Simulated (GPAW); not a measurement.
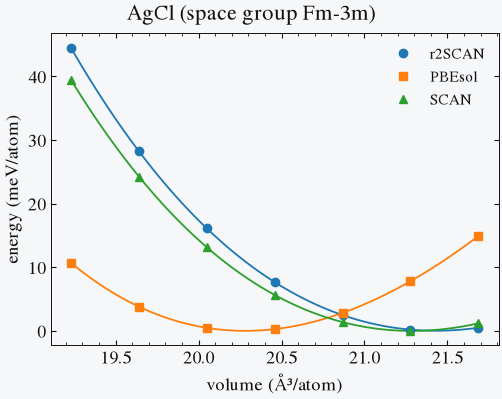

Caption: Energy against volume, with one curve for each functional, for AgCl (space group Fm-3m).

Settings that differ: r2SCAN: k mesh 8×8×8, potentials GPAW-PAW-data-sets-(gpaw-data-1.2.1); PBEsol: k mesh 7×7×7, potentials PAW-data-sets-made-by gpaw-setup-for-the-functional; SCAN: k mesh 7×7×7, potentials GPAW-PAW-data-sets-(gpaw-data-1.2.1).

The fitted equilibrium volumes, smallest first, are PBEsol 20.280, SCAN 21.285, r2SCAN 21.430 Å³/atom. The fitted bulk moduli, smallest first, are r2SCAN 50.6, SCAN 52.2, PBEsol 56.4 GPa.

How it was computed, with GPAW 26.7.0: PAW DFT in plane waves, on a grid or in atomic orbitals, no spin polarisation; energies at scaled volumes of the given cell, shape and fractions fixed, counted from the fit's minimum, third-order Birch-Murnaghan fit. All runs: no spin polarisation.

occupations Fermi–Dirac; smearing width 0.05 eV; wave cutoff 600 eV.

Note: the fit and the printed pressures may not fully agree, or the minimum may lie near the end of the range (r2SCAN, SCAN).

Time and hardware: 3 timed runs behind this (inputs of 2 atoms) took 2.3 to 9.9 min of wall time each, on one thread of Arm Neoverse V2 or Intel Xeon Platinum 8259CL (Skylake/Cascade Lake). The hosts were shared with other jobs.
